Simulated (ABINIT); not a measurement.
## Optical-spectrum calculation, with input and output: NbRu (part 2 of 2)

The same run, continued: NbRu (2 atoms in the cell); Kohn-Sham DFT of a periodic cell, PBEsol, PseudoDojo NC SR PBEsol v0.4.1 standard, no spin polarisation (ABINIT 10.8.3); cutoff 1034.03 eV, 14×14×8 k-mesh, methfessel-paxton of 0.1 eV. The structure derives from a Materials Project entry.

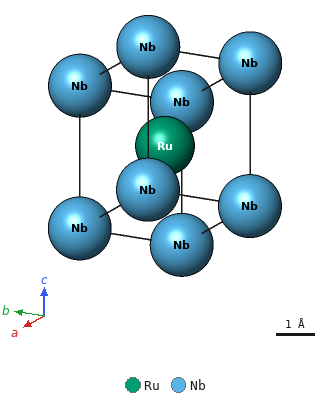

Fig. 1: The structure as given in the input (spheres-only view of the cell of the calculation, seen at an oblique angle). An atom can appear more than once, as a periodic image.

### The program's output, continued
```
 cartesian coordinates (angstrom) at end:
    1      2.32168996586339     0.00000000000000     2.11854350877264
    2      0.00000000000000     0.00000000000000     0.00000000000000

 cartesian forces (hartree/bohr) at end:
    1     -0.00000000000000    -0.00000000000000    -0.00000000000000
    2     -0.00000000000000    -0.00000000000000    -0.00000000000000
 frms,max,avg= 0.0000000E+00 0.0000000E+00   0.000E+00  0.000E+00  0.000E+00 h/b

 cartesian forces (eV/Angstrom) at end:
    1     -0.00000000000000    -0.00000000000000    -0.00000000000000
    2     -0.00000000000000    -0.00000000000000    -0.00000000000000
 frms,max,avg= 0.0000000E+00 0.0000000E+00   0.000E+00  0.000E+00  0.000E+00 e/A
 length scales=  1.000000000000  1.000000000000  1.000000000000 bohr
              =  0.529177210544  0.529177210544  0.529177210544 angstroms
 Fermi (or HOMO) energy (hartree) =   0.57142   Average Vxc (hartree)=  -0.50075
 Eigenvalues (hartree) for nkpt= 429  k points:
 kpt#   1, nband= 19, wtk=  0.00064, kpt=  0.0000  0.0000  0.0000 (reduced coord)
  -2.09726   -1.44773   -0.99857   -0.99139   -0.98455   -0.57104   -0.55103   -0.54395
   0.31200    0.38037    0.44148    0.47973    0.51195    0.54877    0.56247    0.59747
   0.66472    0.67360    0.68155
      occupation numbers for kpt#   1
   2.00000    2.00000    2.00000    2.00000    2.00000    2.00000    2.00000    2.00000
   2.00000    2.00000    2.00000    2.00000    2.00000    2.00000    2.00308    0.00000
   0.00000    0.00000    0.00000
 prteigrs : prtvol=0 or 1, do not print more k-points.

--- !EnergyTerms
iteration_state     : {dtset: 1, }
comment             : Components of total free energy in Hartree
kinetic             :  5.06434229652023E+01
hartree             :  2.39769717775240E+01
xc                  : -2.99342362128038E+01
Ewald energy        : -1.27650058321025E+02
psp_core            :  4.77636815722022E+00
local_psp           : -1.00505596951960E+02
non_local_psp       :  1.54150438164786E+01
internal            : -1.63278084769364E+02
'-kT*entropy'       : -2.73705570896293E-05
total_energy        : -1.63278112139921E+02
total_energy_eV     : -4.44302377495398E+03
band_energy         : -1.03311313144637E+01
...

 Cartesian components of stress tensor (hartree/bohr^3)
  sigma(1 1)=  3.64172714E-04  sigma(3 2)=  0.00000000E+00
  sigma(2 2)=  3.32182534E-04  sigma(3 1)= -7.61604742E-06
  sigma(3 3)=  3.77653599E-04  sigma(2 1)=  0.00000000E+00

-Cartesian components of stress tensor (GPa)         [Pressure= -1.0533E+01 GPa]
- sigma(1 1)=  1.07143312E+01  sigma(3 2)=  0.00000000E+00
- sigma(2 2)=  9.77314755E+00  sigma(3 1)= -2.24071851E-01
- sigma(3 3)=  1.11109525E+01  sigma(2 1)=  0.00000000E+00

================================================================================
== DATASET  2 ==================================================================

--- !DatasetInfo
iteration_state: {dtset: 2, }
dimensions: {natom: 2, nkpt: 429, mband: 24, nsppol: 1, nspinor: 1, nspden: 1, mpw: 2465, }
cutoff_energies: {ecut:  38.0, pawecutdg:  -1.0, }
electrons: {nelect:   2.90000000E+01, charge:   0.00000000E+00, occopt:   6.00000000E+00, tsmear:   3.67493222E-03, }
meta: {optdriver: 0, ionmov: 0, optcell: 0, iscf: -3, paral_kgb: 0, }
...

 mkfilename : getden/=0, take file _DEN from output of DATASET   1.

 Real(R)+Recip(G) space primitive vectors, cartesian coordinates (Bohr,Bohr^-1):
 R(1)=  4.4010460 -3.0937179  0.0000000  G(1)=  0.1136094 -0.1616178  0.0003884
 R(2)=  4.4010460  3.0937179  0.0000000  G(2)=  0.1136094  0.1616178  0.0003884
 R(3)= -0.0273756  0.0000000  8.0069340  G(3)=  0.0000000  0.0000000  0.1248917
 Unit cell volume ucvol=  2.1803834E+02 bohr^3
 Angles (23,13,12)=  9.01602593E+01  9.01602593E+01  7.02106471E+01 degrees

 getcut: wavevector=  0.0000  0.0000  0.0000  ngfft=  30  30  48
         ecut(hartree)=     38.000   => boxcut(ratio)=   2.00965
--------------------------------------------------------------------------------

================================================================================

--- !BeginCycle
iteration_state: {dtset: 2, }
solver: {iscf: -3, nstep: 120, nline: 4, wfoptalg: 0, }
tolerances: {tolwfr: 1.00E-12, }
...

     iter   Etot(hartree)      deltaE(h)  residm     vres2
 Non-SCF case, kpt    1 (  0.00000  0.00000  0.00000), residuals and eigenvalues=
  4.21E-13  4.76E-13  1.48E-13  1.81E-13  2.30E-13  5.34E-13  3.00E-13  2.38E-13
  7.40E-14  1.21E-13  1.16E-13  2.89E-13  1.68E-13  5.28E-13  4.54E-13  4.77E-13
  4.32E-13  5.77E-13  3.76E-13  8.66E-13  3.77E-12  3.65E-08  7.14E-06  1.12E-05
 -2.0973E+00 -1.4477E+00 -9.9857E-01 -9.9139E-01 -9.8455E-01 -5.7104E-01
 -5.5103E-01 -5.4395E-01  3.1200E-01  3.8037E-01  4.4148E-01  4.7973E-01
  5.1195E-01  5.4877E-01  5.6247E-01  5.9747E-01  6.6472E-01  6.7360E-01
  6.8155E-01  7.5597E-01  9.8827E-01  1.0217E+00  1.1205E+00  1.1208E+00
 prteigrs : prtvol=0 or 1, do not print more k-points.

--- !ResultsGS
iteration_state: {dtset: 2, }
comment   : Summary of ground state results
lattice_vectors:
- [  4.4010460,  -3.0937179,   0.0000000, ]
- [  4.4010460,   3.0937179,   0.0000000, ]
- [ -0.0273756,   0.0000000,   8.0069340, ]
lattice_lengths: [   5.37962,    5.37962,    8.00698, ]
lattice_angles: [ 90.160,  90.160,  70.211, ] # degrees, (23, 13, 12)
lattice_volume:   2.1803834E+02
convergence: {deltae:  0.000E+00, res2:  0.000E+00, residm:  9.997E-13, diffor:  0.000E+00, }
etotal    :  -1.63278112E+02
entropy   :   0.00000000E+00
fermie    :   5.71418871E-01
cartesian_stress_tensor: null
pressure_GPa: null
xred      :
- [  5.0000E-01,   5.0000E-01,   5.0000E-01, Ru]
- [  0.0000E+00,   0.0000E+00,   0.0000E+00, Nb]
cartesian_forces: null
force_length_stats: {min: null, max: null, mean: null, }
...

 Integrated electronic density in atomic spheres:
 ------------------------------------------------
 Atom  Sphere_radius  Integrated_density
    1        2.00000         12.86276557
    2        2.00000          9.40768744
================================================================================

 ----iterations are completed or convergence reached----

 Mean square residual over all n,k,spin=   43.695E-14; max=  99.973E-14
 reduced coordinates (array xred) for    2 atoms
       0.500000000000      0.500000000000      0.500000000000
       0.000000000000      0.000000000000      0.000000000000

 cartesian coordinates (angstrom) at end:
    1      2.32168996586339     0.00000000000000     2.11854350877264
    2      0.00000000000000     0.00000000000000     0.00000000000000
 length scales=  1.000000000000  1.000000000000  1.000000000000 bohr
              =  0.529177210544  0.529177210544  0.529177210544 angstroms
 Eigenvalues (hartree) for nkpt= 429  k points:
 kpt#   1, nband= 24, wtk=  0.00064, kpt=  0.0000  0.0000  0.0000 (reduced coord)
  -2.09726   -1.44773   -0.99857   -0.99139   -0.98455   -0.57104   -0.55103   -0.54395
   0.31200    0.38037    0.44148    0.47973    0.51195    0.54877    0.56247    0.59747
   0.66472    0.67360    0.68155    0.75597    0.98827    1.02167    1.12054    1.12079
      occupation numbers for kpt#   1
   2.00000    2.00000    2.00000    2.00000    2.00000    2.00000    2.00000    2.00000
   2.00000    2.00000    2.00000    2.00000    2.00000    2.00000    2.00308    0.00000
   0.00000    0.00000    0.00000    0.00000    0.00000    0.00000    0.00000    0.00000
 prteigrs : prtvol=0 or 1, do not print more k-points.

--- !EnergyTerms
iteration_state     : {dtset: 2, }
comment             : Components of total free energy in Hartree
kinetic             :  5.06434226703448E+01
hartree             :  2.39769717775240E+01
xc                  : -2.99342362128038E+01
Ewald energy        : -1.27650058321025E+02
psp_core            :  4.77636815722022E+00
local_psp           : -1.00505596951960E+02
non_local_psp       :  1.54150438849896E+01
internal            : -1.63278084995710E+02
'-kT*entropy'       : -2.73705607432497E-05
total_energy        : -1.63278112366271E+02
...

--- !EnergyTermsDC
iteration_state     : {dtset: 2, }
comment             : '"Double-counting" decomposition of free energy'
band_energy         : -1.03311313418238E+01
Ewald energy        : -1.27650058321025E+02
psp_core            :  4.77636815722022E+00
xc_dc               : -3.00732632637330E+01
internal            : -1.63278084769362E+02
'-kT*entropy'       : -2.73705607432497E-05
total_energy_dc     : -1.63278112139922E+02
...

================================================================================
== DATASET  3 ==================================================================

--- !DatasetInfo
iteration_state: {dtset: 3, }
dimensions: {natom: 2, nkpt: 429, mband: 20, nsppol: 1, nspinor: 1, nspden: 1, mpw: 2465, }
cutoff_energies: {ecut:  38.0, pawecutdg:  -1.0, }
electrons: {nelect:   2.90000000E+01, charge:   0.00000000E+00, occopt:   6.00000000E+00, tsmear:   3.67493222E-03, }
meta: {optdriver: 8, wfk_task: 7, }
...

 mkfilename : getwfk/=0, take file _WFK from output of DATASET   2.

--------------------------------------------------------------------------------

 Computation of velocity matrix elements (DDK)

 Parameters extracted from the Abinit header:
    ecut:     38.0
    nkpt:    1568
    mband:   24
    nsppol:  1
    nspinor: 1
    useylm:  0
    inclvkb: 2
    bmin: 1, bmax: 24
    Computing diagonal and off-diagonal matrix elements
    Between band index bmin: 1, bmax: 24

== END DATASET(S) ==============================================================
================================================================================

 -outvars: echo values of variables after computation  --------
            acell      1.0000000000E+00  1.0000000000E+00  1.0000000000E+00 Bohr
           etotal1    -1.6327811214E+02
           etotal2    -1.6327811214E+02
           etotal3     0.0000000000E+00
            fcart1    -0.0000000000E+00 -0.0000000000E+00 -0.0000000000E+00
                      -0.0000000000E+00 -0.0000000000E+00 -0.0000000000E+00
            fcart3     0.0000000000E+00  0.0000000000E+00  0.0000000000E+00
                       0.0000000000E+00  0.0000000000E+00  0.0000000000E+00
            rprim      4.4010460088E+00 -3.0937178818E+00  0.0000000000E+00
                       4.4010460088E+00  3.0937178818E+00  0.0000000000E+00
                      -2.7375648100E-02  0.0000000000E+00  8.0069340348E+00
           strten1     3.6417271380E-04  3.3218253356E-04  3.7765359934E-04
                       0.0000000000E+00 -7.6160474236E-06  0.0000000000E+00
           strten3     0.0000000000E+00  0.0000000000E+00  0.0000000000E+00
                       0.0000000000E+00  0.0000000000E+00  0.0000000000E+00
           xangst      2.3216899659E+00  5.3244502504E-17  2.1185435088E+00
                       0.0000000000E+00  0.0000000000E+00  0.0000000000E+00
             xred      5.0000000000E-01  5.0000000000E-01  5.0000000000E-01
                       0.0000000000E+00  0.0000000000E+00  0.0000000000E+00
 Calculation completed.
```

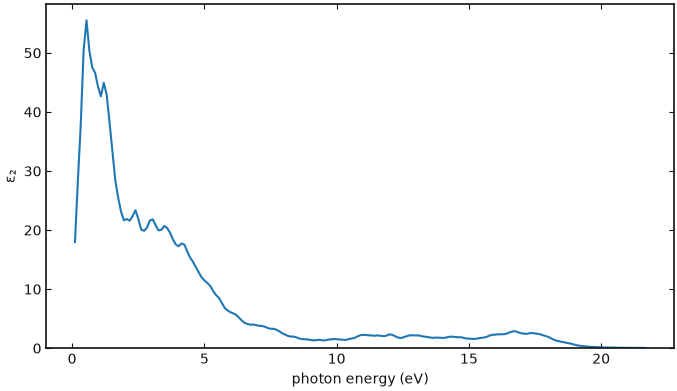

Fig. 2: Imaginary part of the dielectric function (first component that the program prints). The highest peak, 55.5, lies at 0.54 eV.

This output came from the following input.

### Input file
```
# Datasets
ndtset 3

# Pseudopotentials
pp_dirpath "./"
pseudos "Ru.upf, Nb.upf"

# Structure
acell 3*1.0
rprim
     4.4010460088    -3.0937178818     0.0000000000
     4.4010460088     3.0937178818     0.0000000000
    -0.0273756481     0.0000000000     8.0069340348
ntypat 2
znucl 44 41
natom 2
typat 1 2
chkprim 0
chksymtnons 0
tolsym 1.0e-6
xred
            1/2            1/2            1/2
            0.0            0.0            0.0

# Plane-wave basis
ecut 38.0

# k points
ngkpt 14 14 8
nshiftk 1
shiftk 0.0 0.0 0.0
istwfk *1

# Exchange and correlation
ixc -116133

# Bands and occupations
occopt 6
tsmear 0.1 eV

# SCF cycle
nstep 80

# Output
iomode 3
prteig 0
prtebands 0

# Dataset 1: ground state
nband1 19
tolvrs1 1.0e-12
prtden1 1
prtwf1 0
kptopt1 1

# Dataset 2: empty bands at fixed density
iscf2 -3
getden2 1
nband2 24
nbdbuf2 4
tolwfr2 1.0e-12
nstep2 120
prtden2 0
kptopt2 1

# Dataset 3: wave functions and velocity matrix elements in the full zone
optdriver3 8
wfk_task3 "wfk_optics_fullbz"
getwfk3 2
nband3 20
kptopt3 1
prtevk3 1
inclvkb3 2
```

### File optic.abi
```
&FILES
 ddkfile_1 = 'runo_DS3_1_EVK.nc',
 ddkfile_2 = 'runo_DS3_2_EVK.nc',
 ddkfile_3 = 'runo_DS3_3_EVK.nc',
 wfkfile = 'runo_DS3_WFK.nc'
/
&PARAMETERS
 broadening = 0.005512,
 domega = 0.002,
 maxomega = 0.8,
 scissor = 0.000000,
 tolerance = 0.002
/
&COMPUTATIONS
 num_lin_comp = 3,
 lin_comp = 11,22,33,
 num_nonlin_comp = 0
/
```

Run as:
```bash
mpirun --bind-to none -np 4 abinit run.abi > log 2>&1
optic optic.abi > optic.log 2>&1
```

### Summary

```tsv
quantity	value
outcome	converged
space group (tolerance 0.01 Å)	C2/m (12)
electrons treated	29
free energy	−4443.0238 eV
Fermi energy	15.549 eV
gap on the k-point mesh	none (metallic)
pressure	−10.53 GPa
largest force (length of the vector)	under 0.001 eV/Å
hardware	4 threads of Intel Xeon (Granite Rapids), 32 GiB of memory available, shared host
wall time	3.5 min (CPU time 14 min)
peak memory	2.3 GiB
```

### Notes

Further notes kept with the run: Slow version without MPI-IO support. Processors send data to master. Points of doubt noted for this run: no intraband term. The cell is under a tension of 10.5 GPa at this level, so it is not at its volume of zero pressure.
